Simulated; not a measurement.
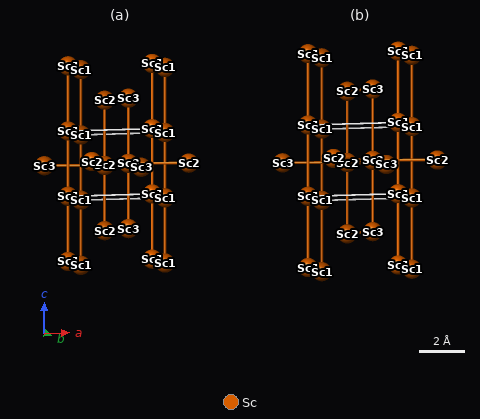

The structure of a crystal of Sc (a generated structure, set up in P6/mmm) (coarse preliminary run) before (left) and after (right) a relaxation, at one scale.

Style: ball-and-stick. Shown: the cell of the calculation, from a free direction.

Case: Ti → Sc on all its sites, cell and atoms relaxed.

The calculation used DFT PBEsol, scalar-relativistic, plane waves, PAW. Set-up: plane-wave cutoff 420 eV; k-point mesh 6 × 6 × 6; occupations gaussian; smearing width 0.1 eV; no spin polarisation; cell and atoms relaxed; force threshold 0.05 eV/Å; at most 60 steps.

**Describe what moved and what it gained.**

After 3 accepted moves (4 points after the start) the energy has fallen by 0.696 eV per cell of the calculation. All forces vanish by symmetry, so only the cell relaxes. The pressure goes from 17.88 to 0.11 GPa. At 1 point the geometry stayed and the basis and grid were re-selected for the new cell (energy shift of 1.3 meV per cell of the calculation at most each time). No atom moves by more than 0.005 Å relative to the cell. Cell: a = b 4.710 → 5.044 Å (+7.1 %), c 2.919 → 3.190 Å (+9.3 %). Volume +25.4 %. Among the contacts that change: Sc1–Sc1 2.919 → 3.190 Å, Sc1–Sc2 3.086 → 3.320 Å, Sc2–Sc3 2.719 → 2.912 Å. The space group stays P6/mmm (No. 191).

Time and hardware: the PBEsol cell relaxation behind this (3 atoms in its input) took 10 s of wall time on one thread of virtual AMD Turin (Zen 5), with a peak memory of 0.4 GiB. Command: `dft run input.yaml --threads 1 --pin off --max-ram 2560MiB --backend cpu --events-out ev --progress --plain --runs-dir out`. The host was shared with other jobs. The program was a development build.
